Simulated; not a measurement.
## Run report: CdF₂, single-point calculation

The run: single-point calculation of CdF₂ (3 atoms in the cell). Method and program: DFT, PBE, plane waves, PAW, no spin polarisation.

The structure derives from an entry of the Crystallography Open Database. Figures and captions count atoms from 1; the log counts them from 0 in places.

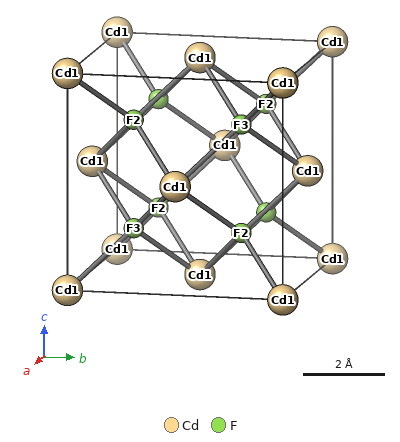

*The structure as given in the input (ball-and-stick view of the cell 4 times as large as that of the calculation, set on its symmetry axes, seen slightly off an axis; atoms are numbered from 1 in the order of the input). An atom can appear more than once, as a periodic image.*

Near neighbours in the periodic cell (some may lie outside the picture): Cd has 8 F at 2.37 Å; F has 4 Cd at 2.37 Å.

The input
```yaml
crystal:
  lattice:
    - [0.0, 2.7407038107, 2.7407038107]
    - [2.7407038107, 0.0, 2.7407038107]
    - [2.7407038107, 2.7407038107, 0.0]
  atoms:
    - { symbol: Cd, position: [0.0, 0.0, 0.0] }
    - { symbol: F, position: [0.25, 0.25, 0.25] }
    - { symbol: F, position: [0.75, 0.75, 0.75] }
  symmetry: { detect: false }
basis:
  ecutwfc: 420
  ecutrho_ratio: 4
kpoints:
  mp_grid: { grid: [12, 12, 12] }
hamiltonian:
  xc: pbe
scf:
  occupations: { method: gaussian, width: 0.05 }
output:
  forces: true
  stress: true
  write_density: true
  write_potential: true
  elf: true
  volumetric_format: npy
```

Run as:
```bash
dft run input.yaml --threads 4 --pin off --max-ram 7168MiB --backend cpu --events-out ev --progress --plain --runs-dir out
```

Log
```
Engine: dft, x86_64-unknown-linux-gnu
Pseudopotentials: kind: paw
Pseudopotential: Cd, paw, valence charge 20, recommended cutoff 420 eV (normal), Cd.paw
Pseudopotential: F, paw, valence charge 7, recommended cutoff 420 eV (normal), F.paw
Functional definition: PBE
  parameter kappa = 0.804
  parameter beta = 0.06672455060314922
  exchange = pbe_x(kappa = kappa, mu = beta*pi^2/3)
  correlation = pbe_c(beta = beta)
Crystal: 3 atoms, lattice volume = 41.173 Å³
Basis set: ecut = 420 eV, 821 PW (Γ), exchange–correlation on 54×54×54 points (8 copies of the dense FFT grid, shifted against one another)
Bands: 21, of which v1, the nominal top of the filled ones, is band 17 counted from 1 (16 counted from 0)
Symmetry: 1 space group operations
k-points: 868 of 1728 (time reversal used)
Non-local potential: Cd, projectors of the file, l = 0: 3, l = 1: 2, l = 2: 2, l = 3: 1
Non-local potential: F, projectors of the file, l = 0: 2, l = 1: 2, l = 2: 1
PAW form: soft (Blöchl's): semilocal exchange-correlation on the pseudo side does not see the compensation charge
PAW one-centre angular grid: Cd, 590 points (default); XC on 64 Gauss nodes
PAW one-centre angular grid: F, 110 points (default); XC on 64 Gauss nodes
Initial density: superposition of atomic densities (neutral atoms: chi_scale 0, normalization atom), corrected by the library's trained network
Initial wavefunctions: pseudopotential atomic-orbital guess
Functional: x = pbe(κ = 0.804, μ = 0.2195149727645171), c = pbe(β = 0.06672455060314922)
SCF iter   1: F=—  HF=-9872.168020 eV  |F-HF|=—  |Δ(HF+E_count)|=         —  Δρ=4.70e-4  dr2=1.62e-5  ethr=1.77e-3  ⟨swp⟩=5.8  Hψ=74407  notcnv=0
preconditioner: auto → none  [insulator: Δε(μ)=2.912 eV  Ē_g=16.163 eV  σ=0.050 eV  W_gap=1.00  n_scr=14 (ndim 8)  ℏωp=29.5 eV  f_vac=0.147  D(μ)=0.00/eV (n_scr^D=0)  ε∞_Penn≈4.3]
SCF iter   2: F=—  HF=-9872.169078 eV  |F-HF|=—  |Δ(HF+E_count)|=   1.06e-3  Δρ=2.61e-4  dr2=8.03e-6  ethr=4.77e-8  ⟨swp⟩=3.0  Hψ=48752  notcnv=0
SCF iter   3: F=—  HF=-9872.169155 eV  |F-HF|=—  |Δ(HF+E_count)|=   7.67e-5  Δρ=1.57e-4  dr2=3.59e-6  ethr=2.36e-8  ⟨swp⟩=2.0  Hψ=29512  notcnv=0
SCF iter   4: F=—  HF=-9872.169171 eV  |F-HF|=—  |Δ(HF+E_count)|=   1.60e-5  Δρ=4.22e-5  dr2=1.92e-7  ethr=1.06e-8  ⟨swp⟩=2.6  Hψ=28732  notcnv=0
iter 5 did not close the SCF: its close was put off for the readings that it lacked (scf_convergence_deferred on its scf_iter line)
SCF iter   5: F=-9872.169173 eV  HF=-9872.169173 eV  |F-HF|=2.86e-9  |Δ(HF+E_count)|=   2.31e-6  Δρ=6.87e-6  dr2=1.44e-8  ethr=5.64e-10  ⟨swp⟩=2.0  Hψ=29512  notcnv=0
SCF iter   6: F=-9872.169173 eV  HF=-9872.169173 eV  |F-HF|=9.59e-10  |Δ(HF+E_count)|=   3.83e-9  Δρ=2.07e-6  dr2=6.11e-10  ethr=4.23e-11  ⟨swp⟩=4.9  Hψ=100074  notcnv=0
SCF 1 converged in 6 iterations: F = -9872.169173 eV  dr2 = 6.11e-10
  greatest PAW one-centre occupation: 1.000 electrons in one spin orbital (limit 2), on the Cd atom at site 0 (counted from 0), in its partial waves of l = 1
```

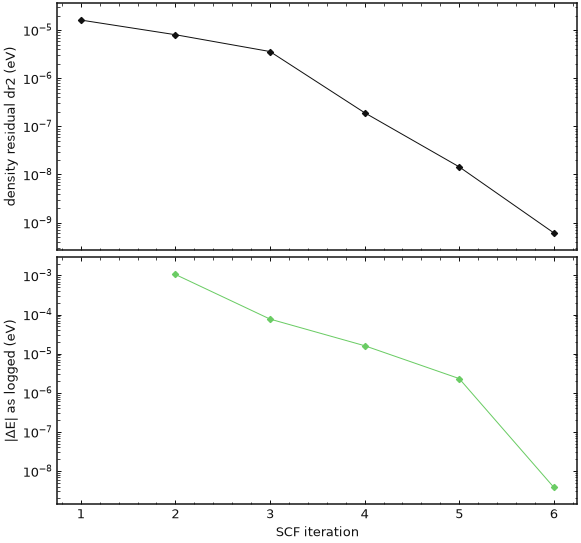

*Convergence of the self-consistent field: density residual dr2 and size of the energy change against the SCF iteration.*

The residual falls at every step.

```
SCF converged after 6 iterations
Free energy (F): -9872.169173 eV
Harris-Foulkes:  -9872.169173 eV  (|F-HF|=9.59e-10)
Internal energy: -9872.169173 eV  (E = F + TS)
E sigma→0 (E₀):  -9872.169173 eV
Fermi energy:    7.142057 eV
--- Per-component energies (eV) ---
  E_band       = -505.373728
  E_kinetic    = 917.062803
  E_local      = -4338.435306  (includes V_loc(G=0)·N_el)
  E_nonlocal   = 183.928480
  E_hartree    = 1916.918629
  E_xc         = -334.808089
  E_vxc        = -424.102242  (∫ρ·V_xc dr)
  E_paw        = -4487.633525  (= ΣΔE_a)
  E_vpaw       = -677.669248  (= ΣTr[D̂ρ^β])
  E_aug_tail   = 0.004080  (compensation charges beyond the density's cutoff)
  E_ewald      = -3729.206246
  E_smearing   = -0.000000  (= −TS)
  E_closure    = -0.000000  (closes the sum)
  Σ components = -9872.169173   (vs F -9872.169173, Δ=0.00e0)
--- Forces (eV/Å), atoms counted from 1 ---
  atom   1  Cd    -0.00000001     0.00000004    -0.00000007
  atom   2  F     -0.00000001     0.00000000    -0.00000000
  atom   3  F     -0.00000000     0.00000000     0.00000002
  max |Σ_I F_I| component: 5.77e-8 eV/Å
--- Stress (GPa, compression-positive) ---
        0.005091      -0.000000      -0.000000
       -0.000000       0.005091      -0.000000
       -0.000000      -0.000000       0.005091
  P = ⅓ Tr σ = 0.0051 GPa (0.051 kbar)
--- Band table (eV; the first three rows and the last of 868) ---
  k-point 0: bands = ["-92.8166", "-53.9190", "-53.9190", "-53.9190", "-14.8434", "-13.8800", "0.2081", "0.2081", "0.2081", "1.2013", "1.2013", "4.8305", "4.8305", "4.8305", "5.1252", "5.1252", "5.1252", "8.5990", "18.1326", "18.1326", "18.1326"]
  k-point 1: bands = ["-92.8166", "-53.9191", "-53.9190", "-53.9190", "-14.8239", "-13.8970", "0.2316", "0.2316", "0.2730", "1.1947", "1.1947", "4.5812", "4.7751", "4.7751", "5.1195", "5.1413", "5.1413", "8.8606", "17.7785", "18.2273", "18.2273"]
  k-point 2: bands = ["-92.8166", "-53.9194", "-53.9190", "-53.9190", "-14.7676", "-13.9460", "0.2944", "0.2944", "0.4578", "1.1815", "1.1815", "4.1252", "4.6342", "4.6342", "4.9384", "5.1732", "5.1732", "9.5287", "17.0404", "18.4935", "18.4935"]
  k-point 867: bands = ["-92.8165", "-53.9208", "-53.9193", "-53.9193", "-14.3693", "-14.3084", "0.4946", "0.4946", "1.2627", "1.2627", "1.4247", "3.1152", "3.6259", "4.0289", "4.0289", "5.2577", "5.2577", "12.4891", "14.6677", "19.7355", "19.7355"]
```

File v_z.tsv
```
# z_ang	v_es[eV]	v_tot[eV]
# format = dft-planar-average/11
# xc	pbe
# density_cutoff_ev	1680
# datasets	Cd=:simpson_from_first_knot:soft	F=:simpson_from_first_knot:soft
# lattice	0.000000000	2.740703811	2.740703811
# lattice	2.740703811	0.000000000	2.740703811
# lattice	2.740703811	2.740703811	0.000000000
# sites	3
# site	48	0.000000000	0.000000000	0.000000000
# site	9	1.370351905	1.370351905	1.370351905
# site	9	4.111055716	4.111055716	4.111055716
0.000000	4.282475e0	-7.811105e0
0.143553	4.148380e0	-7.919822e0
0.287107	3.720382e0	-8.308577e0
0.430660	3.267583e0	-8.630478e0
0.574213	3.054230e0	-8.584447e0
0.717767	3.186529e0	-8.105495e0
0.861320	3.777557e0	-6.995800e0
1.004873	4.778603e0	-5.387533e0
1.148427	6.064727e0	-3.413019e0
1.291980	7.503462e0	-1.200169e0
1.435534	8.961177e0	8.418290e-1
1.579087	1.036527e1	2.738503e0
1.722640	1.159655e1	4.463308e0
1.866194	1.227071e1	5.352001e0
2.009747	1.227071e1	5.352001e0
2.153300	1.159655e1	4.463308e0
2.296854	1.036527e1	2.738502e0
2.440407	8.961177e0	8.418286e-1
2.583960	7.503462e0	-1.200169e0
2.727514	6.064727e0	-3.413020e0
2.871067	4.778602e0	-5.387534e0
3.014620	3.777556e0	-6.995800e0
3.158174	3.186528e0	-8.105496e0
3.301727	3.054230e0	-8.584447e0
3.445280	3.267582e0	-8.630478e0
3.588834	3.720382e0	-8.308578e0
3.732387	4.148380e0	-7.919823e0
```

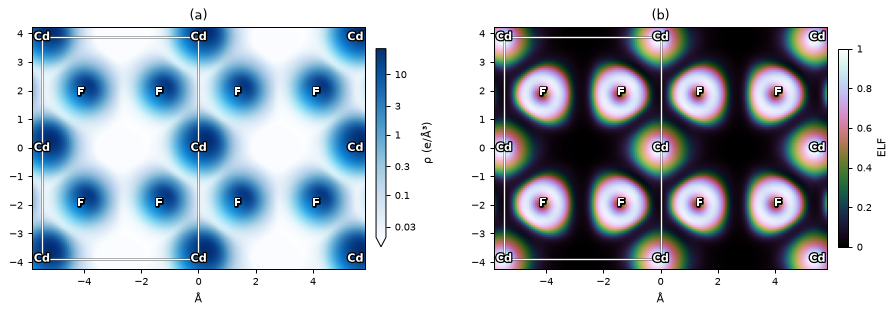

*(a) valence charge density (pseudo); (b) ELF on the (101) plane of the conventional cell.*

The section cuts through Cd and F sites. Away from the nuclei the density in this plane falls to 0.006 e/Å³ at its lowest. The strong features right at Cd lie inside the PAW spheres (semicore, d or f shells) and say nothing about bonding. The plotted fields are those of the smooth pseudo-waves, so they aren't physical inside the PAW spheres.

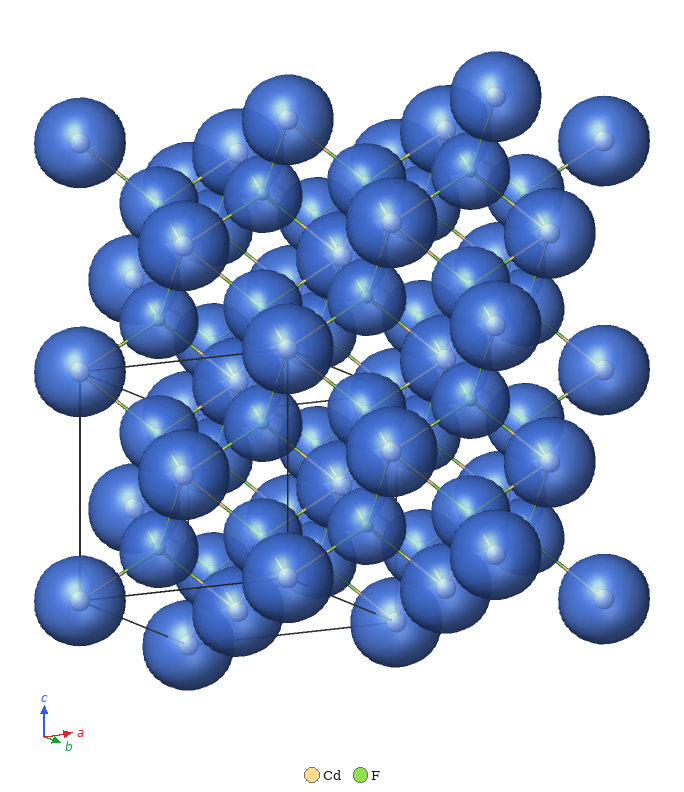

*Isosurface of the valence charge density (pseudo) at 0.4 e/Å³ (blue), seen at an oblique angle. Sticks mark near contacts. The outline is the cell set on symmetry axes.*

At this value the density breaks into separate islands; it holds about 90 % of the electrons treated as valence (semicore included). It is pinched off along the Cd–F (2.37 Å) contacts. On the grid the lowest density along these lines, outside the cores, is 0.27 e/Å³ (Cd–F, 2.37 Å).

Results in brief

| quantity | value |
| --- | --- |
| outcome | converged |
| space group (tolerance 0.01 Å) | Fm-3m (225) |
| electrons treated | 34 |
| free energy | −9872.1692 eV |
| Fermi energy | 7.142 eV |
| gap on the k-point mesh | 2.92 eV |
| pressure | 0.01 GPa |
| largest force (length of the vector) | under 0.001 eV/Å |
| hardware | 4 threads of AMD EPYC (Zen 5), 32 GiB of memory available, shared host |
| wall time | 6.5 s (CPU time 25 s) |
| peak memory | 0.98 GiB |

Remarks

Settings noted for this run: crystal.symmetry = {"detect": false}.
